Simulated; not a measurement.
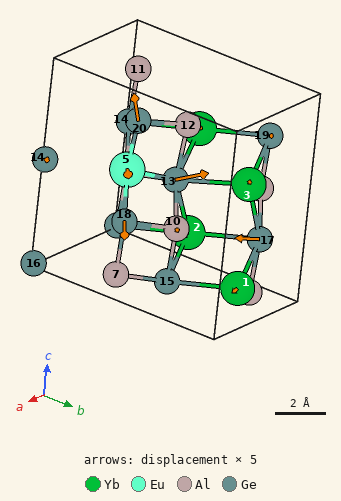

This is a relaxation of a defect cell of composition Yb4EuAl7Ge8. The starting structure is drawn; orange arrows show the displacements, magnified 5 times.

A ball-and-stick model of the cell of the calculation (origin shifted), seen slightly off an axis.

Atoms near the defect were shaken at random by about 0.05 Å in each direction, so part of the fall in energy undoes that.

All numbers below come from DFT PBE, scalar-relativistic, plane waves, PAW. (plane-wave cutoff 420 eV; k-point mesh 3 × 3 × 3; occupations gaussian; smearing width 0.05 eV; collinear spin; atoms relaxed in a fixed cell; force threshold 0.03 eV/Å; at most 40 steps)

Q: Atoms of which element are displaced furthest, and by how much?

A: Germanium: up to 0.34 Å, against 0.13 Å for europium.

Q: What did the optimiser do to the structure, and how much energy did it gain?

A: The atom that moves furthest is a Ge atom (0.34 Å along [−2 2 1]). Largest moves by element: Ge 0.34 Å, Eu 0.13 Å, Yb 0.07 Å, Al 0.04 Å. The cell doesn't change. Some distances before and after: Eu–Ge 2.359 → 2.748 Å, Ge–Yb 3.140 → 2.852 Å, Ge–Yb 3.129 → 2.887 Å, Eu–Ge 2.575 → 2.811 Å. Bond angles that change, for instance: Ge–Al–Ge 102.0° → 114.5°, Ge–Al–Ge 115.2° → 104.7°, Ge–Al–Ge 104.7° → 114.3°. The energy falls by 1.804 eV per cell of the calculation in 3 accepted moves (4 points after the start). The largest force component goes from 4.5 to 0.03 eV/Å. 1 step only repeated the SCF at the same geometry.

Limits of the set-up: the periodic images lie only 8.1 Å apart, so the values are limited by the cell's size; 4f states are treated without a Hubbard U.

The PBE relaxation behind this (20 atoms in its input) took 2.9 min of wall time on 8 threads of Intel Xeon 6975P-C (Granite Rapids), with a peak memory of 3.6 GiB. Command: `dft run input.yaml --threads 8 --pin off --max-ram 14336MiB --backend cpu --events-out ev --progress --plain --runs-dir out`. The host was shared, and the program was a development build.
